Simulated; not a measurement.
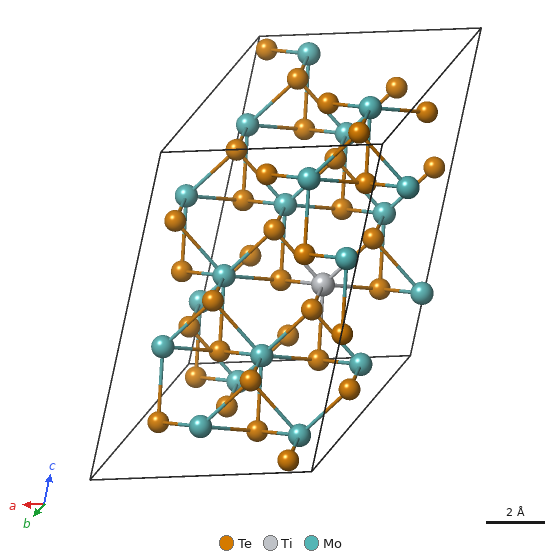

The figure gives a ball-and-stick picture of the atoms, viewed from a general direction. Atoms at the boundary of the supercell (the box) are drawn once for each face, edge or corner they touch. The host is Te2Mo, in a cell of 48 sites, and the cell is neutral.

**What defect is present?**

Titanium on a molybdenum site (a substitutional impurity). It is bonded to six Te in a trigonal prismatic arrangement at about 2.7 Å.

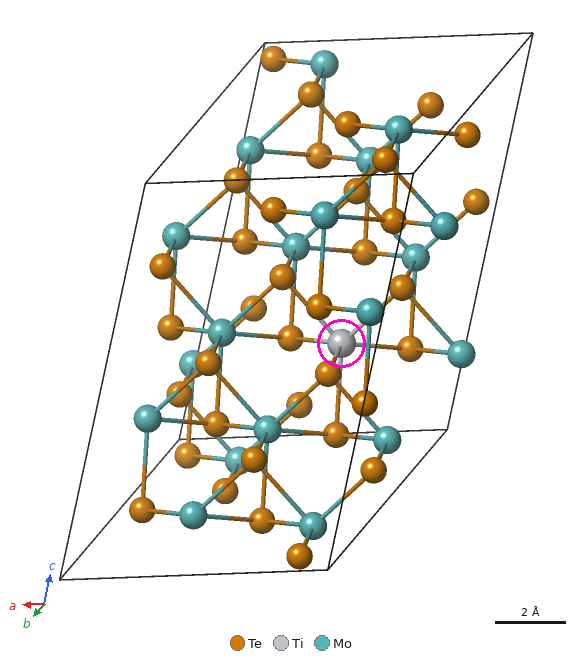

The same cell with a ring at the defect's site.

Provenance: a structure listed in the Materials Project, repeated into a supercell with a point defect put in. Earlier steps of the study, as a rule a relaxation of our own, may have changed the cell and positions, so they can lie some per cent off the listed ones. It was set up as input for a calculation with the program.

The PBE+D3(BJ) relaxation behind this (48 atoms in its input) was stopped at its time limit after 22 min of wall time on 4 threads of virtual AMD Turin (Zen 5), with a peak memory of 7.1 GiB. The machine was shared with other jobs. The program was a development build.
